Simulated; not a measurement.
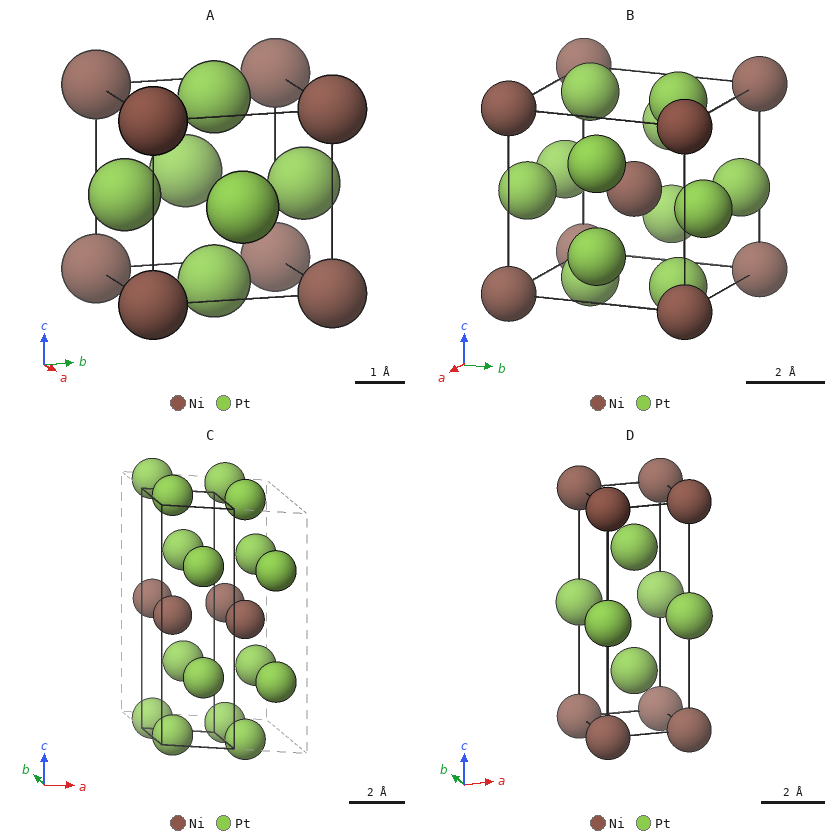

Four structures of NiPt₃, each relaxed to rest (conventional cells in solid outline, small ones repeated, each panel with its own scale). Method: DFT PBE, scalar-relativistic, plane waves, PAW, with collinear spins.

Question: What are the structures shown?

Answer: A: Cu₃Au (L1₂) type, Pm-3m; B: Cr₃Si (A15) type, Pm-3n; C: 4 atoms a cell on a primitive hexagonal lattice, P-6m2; D: 4 atoms a cell on a primitive tetragonal lattice, P4/mmm.

Question: Which of these is lowest in energy, and how far above it do the others lie?

Answer: A, then D (+9 meV/atom), C (+83 meV/atom) and B (+328 meV/atom), energies at zero smearing.

Question: Collect the results in a table.

Answer:
| panel | structure | E − E(lowest) (meV/atom) | volume (Å³/atom) | gap (eV) |
| --- | --- | --- | --- | --- |
| A | Pm-3m | 0 | 14.6 | metal |
| D | P4/mmm | 9 | 14.5 | metal |
| C | P-6m2 | 83 | 14.7 | metal |
| B | Pm-3n | 328 | 15.2 | metal |

Some of these may be structure types tried for this composition rather than known phases, and the most stable form need not be among them. Gaps are taken on the k-mesh, the band path or extra points of each run.

Cost: 4 timed runs behind this (inputs of 4 to 8 atoms) needed 60 s to 4.5 min of wall time each, on one thread of various AMD EPYC, Arm Neoverse and Intel Xeon processors. Launch command: `dft run input.yaml --threads 1 --pin off --max-ram 2560MiB --backend cpu --events-out ev --progress --plain --runs-dir out`. The hosts were shared with other jobs. The program was a development build.
